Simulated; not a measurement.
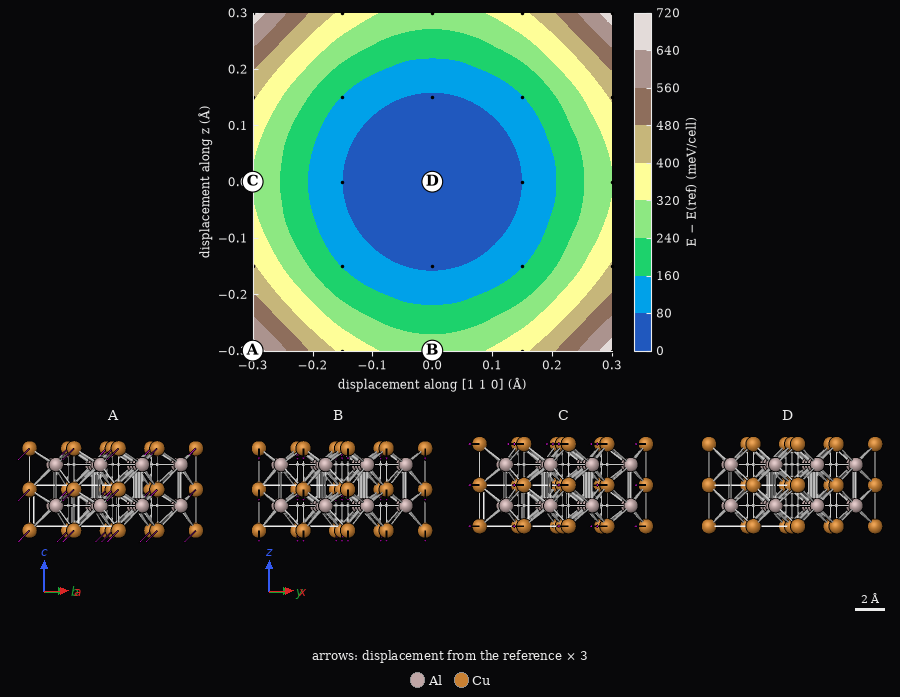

A scan of solid Al₂Cu (P4/mmm): the Cu atom (one in each cell of 3 atoms) is moved over the plane of the Cartesian directions [1 1 0] and z, all else fixed. The map is interpolated between the computed points (dots). The lettered frames are marked on it. The picture is a ball-and-stick view of the cell of the calculation, repeated 2 × 2 × 2 with one cell outlined, seen nearly along the normal of the scanned plane. Purple arrows: displacements from the reference.

Theory: DFT r2SCAN, scalar-relativistic, plane waves, PAW. Set-up: plane-wave cutoff 500 eV; k-point mesh 12 × 12 × 16; occupations gaussian; smearing width 0.15 eV; no spin polarisation. Energies (free energies at the smearing named) are counted from the relaxed crystal.

Q: Describe the energy landscape.

A: In pairs of (displacement along [1 1 0] (Å); displacement along z (Å)): the lowest computed point lies at (0.00, 0.00) (0 meV/cell), the highest at (−0.30, −0.30), (0.30, 0.30), (0.30, −0.30), (−0.30, 0.30) (681 meV/cell).  Over the ranges scanned the energy rises by about as much along both axes. The frames lie at A (−0.30, −0.30): 681 meV/cell, B (0.00, −0.30): 281 meV/cell, C (−0.30, 0.00): 316 meV/cell, D (0.00, 0.00): 0 meV/cell.

The computed points:

Rows: displacement along [1 1 0] (Å); columns: displacement along z (Å); values in meV/cell.

```csv
,−0.30,−0.15,0.00,0.15,0.30
−0.30,681,408,316,408,681
−0.15,382,155,79,155,382
0.00,281,71,0,71,281
0.15,382,155,79,155,382
0.30,681,408,316,408,681
```

Time and hardware: 9 of the runs behind this (r2SCAN single point; inputs of 3 atoms) took 5.9 to 48 s of wall time each (median 14 s), on 1 to 2 threads of AMD EPYC 9R45 (Zen 5) or Intel Xeon at 2.5 GHz (Skylake/Cascade Lake). Launch command of the longest: `dft run input.yaml --threads 1 --pin off --max-ram 2560MiB --backend cpu --events-out ev --progress --plain --runs-dir out`. The hosts were shared, and the program was a development build.
